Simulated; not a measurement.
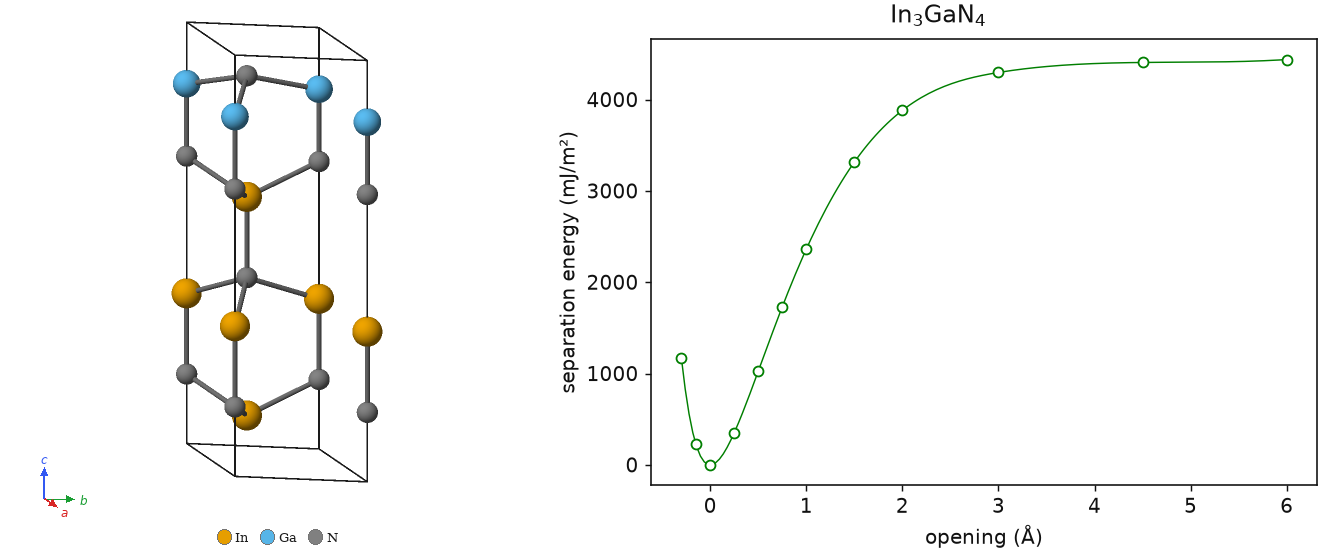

The plot gives the computed separation energy against opening for In₃GaN₄, space group P3m1 (No. 156). The cell is drawn beside the plot.

Structure:
```yaml
crystal:
  lattice:
    - [-3.44675, 0.00000, 0.00000]
    - [-1.72337, -2.98497, 0.00000]
    - [0.00000, 0.00000, 11.23484]
  atoms:
    - { symbol: In, position: [0.00000, 0.00000, 0.35639] }
    - { symbol: In, position: [0.33333, 0.33333, 0.61570] }
    - { symbol: In, position: [0.33333, 0.33333, 0.09688] }
    - { symbol: Ga, position: [0.00000, 0.00000, 0.85393] }
    - { symbol: N, position: [0.00000, 0.00000, 0.68215] }
    - { symbol: N, position: [0.00000, 0.00000, 0.16486] }
    - { symbol: N, position: [0.33333, 0.33333, 0.90315] }
    - { symbol: N, position: [0.33333, 0.33333, 0.42414] }
```

Method: rigid opening of a crystal across a plane by lengthening cell vector c along the normal, one cut a cell, unrelaxed, by plane-wave density functional theory with PAW datasets, free energies less that of the undisturbed cell; scalar-relativistic. Level: PBEsol, no spin polarisation.

- wave cutoff: 420 eV
- k mesh: 13×13×4
- occupations: Gaussian
- smearing width: 0.15 eV
- k shift: (0, 0, 0) (mesh steps)
- start: relaxed
- height of the cut: 0 (fraction of cell vector c)

From this curve and the settings, what does the calculation give for the traction at the same points?

The traction goes from −98 GPa at opening −0.30 Å to 0 GPa at 6.00 Å, not monotonically, with a high of 29 GPa at 0.50 Å.

```tsv
opening (Å)	traction (GPa)
-0.30	-98
-0.15	-34
0.00	0
0.25	23
0.50	29
0.75	27
1.00	23
1.50	15
2.00	8
3.00	2
4.50	0
6.00	0
```

Keep in mind: no spin polarisation, a magnetic state may lie lower.

Cost: 12 of the runs behind this (PBEsol single point; inputs of 8 atoms) took 15 to 45 s of wall time each (median 22 s), on 2 threads of virtual AMD Turin (Zen 5). Launch command: `dft run input.yaml --threads 2 --pin off --max-ram 5120MiB --backend cpu --events-out ev --progress --plain --runs-dir out`. The hosts were shared, and the program was a development build.
